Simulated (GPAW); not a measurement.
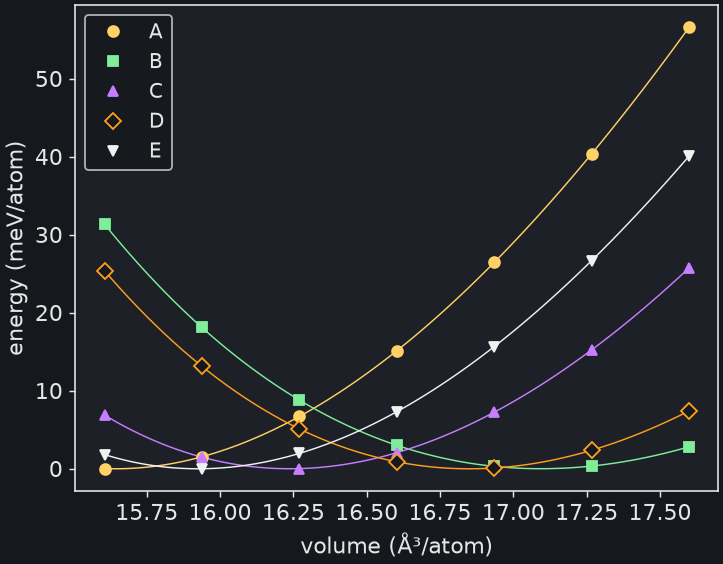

Plotted: energy against volume, with one curve for each functional, for Al (space group Fm-3m). The labels are replaced by letters. In alphabetical order the cases are: PBEsol; PBEsol + D3; RPBE; RPBE + D4; vdW-DF2.

How it was computed, with GPAW 26.7.0: PAW DFT in plane waves, on a grid or in atomic orbitals, no spin polarisation; energies at scaled volumes of the given cell, shape and fractions fixed, counted from the fit's minimum, third-order Birch-Murnaghan fit. All runs: no spin polarisation.

k mesh 11×11×11; occupations Fermi–Dirac; smearing width 0.05 eV; wave cutoff 600 eV.

Which letter stands for which functional?

A: RPBE + D4; B: vdW-DF2; C: PBEsol; D: RPBE; E: PBEsol + D3.

Note: the fit and the printed pressures may not fully agree, or the minimum may lie near the end of the range (RPBE + D4).

Run times: 5 timed runs behind this needed 20 to 32 s of wall time each (median 30 s), on one thread of various AMD EPYC and Arm Neoverse processors. The hosts were shared with other jobs, which can slow a run.
